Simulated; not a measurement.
## Run report: W14Se27 (charge +1), geometry relaxation (part 4 of 4)

Continued. System: W14Se27 (defect cell, 41 atoms in the cell, total charge +1). Method: DFT PBE+D3(BJ), scalar-relativistic, plane waves, PAW, spin-polarised; cutoff 420 eV, 2×2×2 k-mesh, Gaussian smearing of 0.01 eV, collinear spins. The structure derives from a Materials Project entry. It belongs to a series of runs on one base structure; here: Se vacancy (site f), charge +1, atoms relaxed at the host's cell.

### File populations.tsv, continued
```
22	Se	1_4P	-	2.120567	2.119554
22	Se	2_3D	-	4.999910	4.999910
23	Se	0_4S	-	0.915059	0.915050
23	Se	1_4P	-	2.120567	2.119554
23	Se	2_3D	-	4.999910	4.999910
24	Se	0_4S	-	0.914843	0.914805
24	Se	1_4P	-	2.121255	2.121026
24	Se	2_3D	-	4.999910	4.999910
25	Se	0_4S	-	0.914566	0.914543
25	Se	1_4P	-	2.119717	2.118332
25	Se	2_3D	-	4.999910	4.999910
26	Se	0_4S	-	0.915059	0.915050
26	Se	1_4P	-	2.120567	2.119554
26	Se	2_3D	-	4.999910	4.999910
27	Se	0_4S	-	0.913296	0.913283
27	Se	1_4P	-	2.111462	2.108208
27	Se	2_3D	-	4.999904	4.999904
28	Se	0_4S	-	0.916829	0.916794
28	Se	1_4P	-	2.111934	2.111906
28	Se	2_3D	-	4.999909	4.999909
29	Se	0_4S	-	0.916829	0.916794
29	Se	1_4P	-	2.111934	2.111906
29	Se	2_3D	-	4.999909	4.999909
30	Se	0_4S	-	0.916474	0.916453
30	Se	1_4P	-	2.107220	2.107346
30	Se	2_3D	-	4.999909	4.999909
31	Se	0_4S	-	0.916474	0.916453
31	Se	1_4P	-	2.107220	2.107346
31	Se	2_3D	-	4.999909	4.999909
32	Se	0_4S	-	0.916474	0.916453
32	Se	1_4P	-	2.107220	2.107346
32	Se	2_3D	-	4.999909	4.999909
33	Se	0_4S	-	0.916829	0.916794
33	Se	1_4P	-	2.111934	2.111906
33	Se	2_3D	-	4.999909	4.999909
34	Se	0_4S	-	0.915461	0.915442
34	Se	1_4P	-	2.116509	2.114880
34	Se	2_3D	-	4.999909	4.999909
35	Se	0_4S	-	0.915461	0.915442
35	Se	1_4P	-	2.116509	2.114880
35	Se	2_3D	-	4.999909	4.999909
36	Se	0_4S	-	0.914978	0.914940
36	Se	1_4P	-	2.118327	2.117014
36	Se	2_3D	-	4.999910	4.999910
37	Se	0_4S	-	0.914978	0.914940
37	Se	1_4P	-	2.118327	2.117014
37	Se	2_3D	-	4.999910	4.999910
38	Se	0_4S	-	0.915044	0.915017
38	Se	1_4P	-	2.119900	2.119734
38	Se	2_3D	-	4.999910	4.999910
39	Se	0_4S	-	0.915461	0.915442
39	Se	1_4P	-	2.116509	2.114880
39	Se	2_3D	-	4.999909	4.999909
40	Se	0_4S	-	0.914978	0.914940
40	Se	1_4P	-	2.118327	2.117014
40	Se	2_3D	-	4.999910	4.999910
```

### Trajectory as extended XYZ (Å, eV, eV/Å), 3 frames, from step=1 to step=3
```
41
Lattice="1.6395 -8.5192 0.0000 6.5581 5.6795 0.0000 0.0000 0.0000 12.7928" Properties=species:S:1:pos:R:3:forces:R:3 step=1 energy=-293104.33613
W     4.8218   -4.6715    3.1727    0.0039   0.0350  -0.0040
W     3.2743   -2.0077    3.1727   -0.0322  -0.0141  -0.0040
W     1.6491    0.9641    3.2153   -0.0543   0.0476   0.0238
W     6.5382   -1.8936    3.2153   -0.0140  -0.0708   0.0238
W     4.9186    0.9466    3.2387    0.0000   0.0000   0.0687
W     1.7411   -4.6798    3.1727    0.0283  -0.0208  -0.0040
W     6.5685    3.7693    3.2153    0.0683   0.0232   0.0238
W     3.2790   -3.7863    9.6017    0.0000   0.0000  -0.0055
W     1.6393   -0.9471    9.5898   -0.0047  -0.0126   0.0222
W     1.6401   -6.6259    9.5898    0.0132   0.0022   0.0222
W     4.9180   -0.9471    9.5891   -0.0168  -0.0611   0.0225
W     3.2788    1.8939    9.5891   -0.0446   0.0451   0.0225
W     6.5588    1.8930    9.5891    0.0613   0.0160   0.0225
W     6.5577   -3.7859    9.5898   -0.0085   0.0104   0.0222
Se    1.6733   -0.9976    4.8766    0.0014  -0.0335  -0.0439
Se    1.6668   -6.5713    4.8766    0.0283   0.0179  -0.0439
Se    4.8642   -1.0153    4.8905   -0.0037  -0.0006  -0.0645
Se    3.2467    1.9746    4.8905    0.0014   0.0035  -0.0645
Se    6.6448    1.8805    4.8905    0.0023  -0.0029  -0.0645
Se    6.4970   -3.7901    4.8766   -0.0297   0.0155  -0.0439
Se    4.9232   -4.7358   11.2772   -0.0053   0.0009  -0.0330
Se    3.2792   -1.8877   11.2772    0.0019  -0.0050  -0.0330
Se    1.6399    0.9458   11.2752    0.0033  -0.0010  -0.0360
Se    6.5586   -1.8924   11.2752   -0.0008   0.0034  -0.0360
Se    4.9186    0.9466   11.2735    0.0000   0.0000  -0.0387
Se    1.6347   -4.7355   11.2772    0.0034   0.0042  -0.0330
Se    6.5572    3.7864   11.2752   -0.0025  -0.0024  -0.0360
Se    3.2790   -3.7863    1.4048    0.0000   0.0000   0.0171
Se    1.6601   -0.9522    1.5376   -0.0046  -0.0053   0.0157
Se    1.6341   -6.6054    1.5376    0.0069  -0.0014   0.0157
Se    4.8894   -0.9445    1.5440    0.0060   0.0041   0.0196
Se    3.2954    1.9174    1.5440    0.0005  -0.0072   0.0196
Se    6.5709    1.8669    1.5440   -0.0065   0.0032   0.0196
Se    6.5429   -3.8013    1.5376   -0.0023   0.0067   0.0157
Se    4.9119   -4.7278    7.9088    0.0279  -0.0251   0.0382
Se    3.2779   -1.9015    7.9088    0.0078   0.0367   0.0382
Se    1.6397    0.9460    7.9047    0.0088  -0.0011   0.0154
Se    6.5585   -1.8927    7.9047   -0.0034   0.0081   0.0154
Se    4.9186    0.9466    7.9036    0.0000   0.0000   0.0306
Se    1.6473   -4.7297    7.9088   -0.0357  -0.0116   0.0382
Se    6.5574    3.7864    7.9047   -0.0053  -0.0070   0.0154
41
Lattice="1.6395 -8.5192 0.0000 6.5581 5.6795 0.0000 0.0000 0.0000 12.7928" Properties=species:S:1:pos:R:3:forces:R:3 step=2 energy=-293104.31652 accepted=F
W     4.8188   -4.6593    3.1316    0.0149  -0.0900   0.0037
W     3.2652   -2.0163    3.1316    0.0705   0.0579   0.0037
W     1.6381    0.9689    3.1815    0.0687  -0.0557  -0.0396
W     6.5395   -1.9055    3.1815    0.0139   0.0874  -0.0396
W     4.9186    0.9466    3.2125    0.0000   0.0000  -0.0883
W     1.7531   -4.6833    3.1316   -0.0854   0.0321   0.0037
W     6.5781    3.7764    3.1815   -0.0826  -0.0316  -0.0396
W     3.2790   -3.7863    9.6264    0.0000   0.0000   0.0169
W     1.6361   -0.9487    9.6265    0.0025   0.0332  -0.0141
W     1.6430   -6.6279    9.6265   -0.0299  -0.0144  -0.0141
W     4.9165   -0.9587    9.6281    0.0244   0.0705  -0.0153
W     3.2696    1.9010    9.6281    0.0488  -0.0564  -0.0153
W     6.5696    1.8974    9.6281   -0.0732  -0.0141  -0.0153
W     6.5580   -3.7823    9.6265    0.0275  -0.0187  -0.0141
Se    1.6797   -0.9991    4.8380   -0.0282   0.0320   0.0903
Se    1.6649   -6.5650    4.8380   -0.0137  -0.0404   0.0903
Se    4.8580   -1.0257    4.8422    0.0081   0.0216   0.1356
Se    3.2408    1.9851    4.8422    0.0147  -0.0178   0.1356
Se    6.6568    1.8803    4.8422   -0.0228  -0.0038   0.1356
Se    6.4925   -3.7948    4.8380    0.0418   0.0084   0.0903
Se    4.9181   -4.7276   11.3074    0.0260  -0.0289  -0.0028
Se    3.2747   -1.8962   11.3074    0.0121   0.0369  -0.0028
Se    1.6386    0.9429   11.3093    0.0189   0.0109   0.0094
Se    6.5617   -1.8921   11.3093   -0.0189   0.0109   0.0094
Se    4.9186    0.9466   11.2966    0.0000   0.0000   0.0526
Se    1.6443   -4.7352   11.3074   -0.0380  -0.0080  -0.0028
Se    6.5554    3.7889   11.3093    0.0000  -0.0218   0.0094
Se    3.2790   -3.7863    1.3589    0.0000   0.0000   0.0101
Se    1.6595   -0.9458    1.5011    0.0120  -0.0174   0.0126
Se    1.6289   -6.6091    1.5011    0.0091   0.0190   0.0126
Se    4.8900   -0.9456    1.5192   -0.0058   0.0126  -0.0205
Se    3.2942    1.9174    1.5192    0.0138  -0.0012  -0.0205
Se    6.5715    1.8680    1.5192   -0.0080  -0.0114  -0.0205
Se    6.5487   -3.8040    1.5011   -0.0210  -0.0017   0.0126
Se    4.9211   -4.7309    7.9452   -0.0445   0.0214  -0.0738
Se    3.2761   -1.8919    7.9452    0.0037  -0.0493  -0.0738
Se    1.6409    0.9440    7.9418   -0.0040   0.0147  -0.0512
Se    6.5596   -1.8907    7.9418   -0.0108  -0.0108  -0.0512
Se    4.9186    0.9466    7.9563    0.0000   0.0000  -0.0944
Se    1.6399   -4.7361    7.9452    0.0408   0.0278  -0.0738
Se    6.5552    3.7864    7.9418    0.0148  -0.0039  -0.0512
41
Lattice="1.6395 -8.5192 0.0000 6.5581 5.6795 0.0000 0.0000 0.0000 12.7928" Properties=species:S:1:pos:R:3:forces:R:3 step=3 energy=-293104.33901
W     4.8208   -4.6674    3.1660    0.0079  -0.0057  -0.0003
W     3.2712   -2.0105    3.1660    0.0010   0.0096  -0.0003
W     1.6452    0.9658    3.2111   -0.0112   0.0090   0.0024
W     6.5386   -1.8978    3.2111   -0.0022  -0.0142   0.0024
W     4.9186    0.9466    3.2374    0.0000   0.0000   0.0129
W     1.7451   -4.6810    3.1660   -0.0088  -0.0040  -0.0003
W     6.5719    3.7718    3.2111    0.0134   0.0052   0.0024
W     3.2790   -3.7863    9.6030    0.0000   0.0000   0.0013
W     1.6382   -0.9476    9.5953   -0.0049   0.0048   0.0068
W     1.6411   -6.6267    9.5953   -0.0017  -0.0066   0.0068
W     4.9175   -0.9512    9.5955    0.0012  -0.0145   0.0066
W     3.2756    1.8964    9.5955   -0.0131   0.0062   0.0066
W     6.5626    1.8945    9.5955    0.0120   0.0083   0.0066
W     6.5579   -3.7846    9.5953    0.0066   0.0018   0.0068
Se    1.6754   -0.9983    4.8707   -0.0079  -0.0091  -0.0030
Se    1.6663   -6.5691    4.8707    0.0118  -0.0022  -0.0030
Se    4.8621   -1.0188    4.8813    0.0014   0.0070  -0.0018
Se    3.2447    1.9781    4.8813    0.0053  -0.0047  -0.0018
Se    6.6488    1.8804    4.8813   -0.0068  -0.0022  -0.0018
Se    6.4953   -3.7916    4.8707   -0.0040   0.0114  -0.0030
Se    4.9216   -4.7330   11.2802    0.0038  -0.0073  -0.0085
Se    3.2777   -1.8905   11.2802    0.0044   0.0070  -0.0085
Se    1.6395    0.9449   11.2797    0.0075   0.0028  -0.0077
Se    6.5595   -1.8923   11.2797   -0.0062   0.0052  -0.0077
Se    4.9186    0.9466   11.2743    0.0000   0.0000   0.0022
Se    1.6379   -4.7354   11.2802   -0.0082   0.0003  -0.0085
Se    6.5566    3.7871   11.2797   -0.0014  -0.0079  -0.0077
Se    3.2790   -3.7863    1.3967    0.0000   0.0000  -0.0008
Se    1.6599   -0.9501    1.5327    0.0012  -0.0083   0.0034
Se    1.6324   -6.6066    1.5327    0.0066   0.0052   0.0034
Se    4.8897   -0.9447    1.5430    0.0015   0.0054  -0.0033
Se    3.2951    1.9172    1.5430    0.0040  -0.0040  -0.0033
Se    6.5709    1.8672    1.5430   -0.0055  -0.0014  -0.0033
Se    6.5448   -3.8022    1.5327   -0.0078   0.0031   0.0034
Se    4.9153   -4.7290    7.9144    0.0011  -0.0062   0.0045
Se    3.2773   -1.8980    7.9144    0.0048   0.0041   0.0045
Se    1.6402    0.9454    7.9104    0.0039   0.0039  -0.0020
Se    6.5588   -1.8920    7.9104   -0.0053   0.0014  -0.0020
Se    4.9186    0.9466    7.9147    0.0000   0.0000  -0.0066
Se    1.6445   -4.7320    7.9144   -0.0060   0.0021   0.0045
Se    6.5567    3.7863    7.9104    0.0014  -0.0053  -0.0020
```

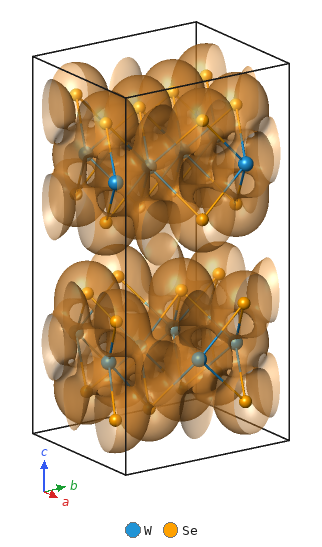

**Figure 1.** Isosurface of the valence pseudo-density at 0.4 e/Å³ (orange), seen slightly off an axis. Sticks mark near contacts. The outline is the calculation cell. At this value the density is joined into sheets; it holds about 85 % of the electrons treated as valence (semicore included). On the grid the lowest density along these lines, outside the cores, is 0.56 e/Å³ (W–Se, 2.51 Å) and 0.54 e/Å³ (W–Se, 2.55 Å). The plotted fields are those of the smooth pseudo-waves, so they aren't physical inside the PAW spheres.

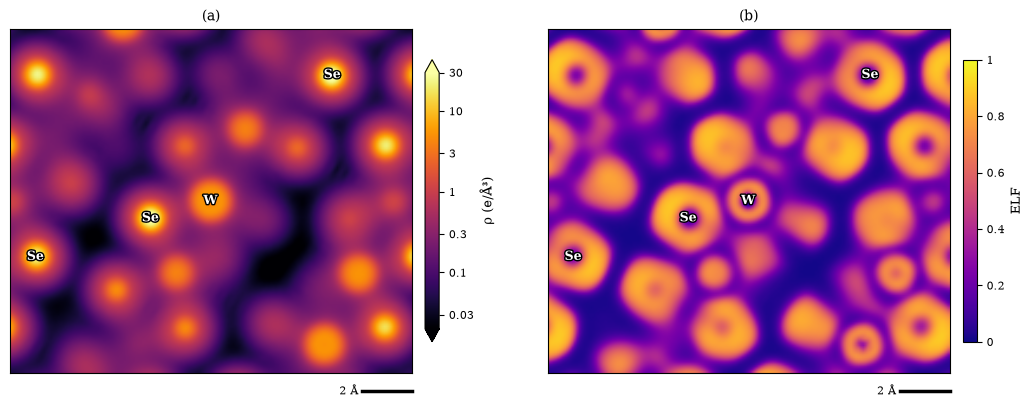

**Figure 2.** (a) valence electron density; (b) ELF on the (111) plane of the calculation cell. The section cuts through W and Se sites. W–Se (2.53 Å): the density is about 0.55 e/Å³ at the midpoint; the ELF is about 0.55 at the midpoint. W–Se (2.53 Å): ρ at the midpoint is about 0.55 e/Å³; the ELF is about 0.55 at the midpoint. Away from the nuclei the density in this plane falls to 0.01 e/Å³ at its lowest. The strong features right at W lie inside the PAW spheres (semicore, d or f shells) and say nothing about bonding.

### Results in brief

| quantity | value |
| --- | --- |
| outcome | converged |
| electrons treated | 627 |
| free energy | −293104.3390 eV |
| Fermi energy | 12.464 eV |
| gap on the k-point mesh | none (metallic) |
| net moment of the cell | 0.20 μB |
| integrated absolute moment | 0.22 μB |
| final volume | 833.85 Å³ |
| largest force (length of the vector) at the end | 0.016 eV/Å |
| wall time | 2.5 min (CPU time 9.6 min) |
| peak memory | 5.8 GiB |

### Remarks

The cell is charged and computed with a neutralising background, so its energy and pressure depend on the cell and aren't those of a real crystal. Spin–orbit coupling is left out, which matters for W.

Hardware used: 4 threads of Intel Xeon 6975P-C (Granite Rapids). The machine was shared, and the program was a development build.
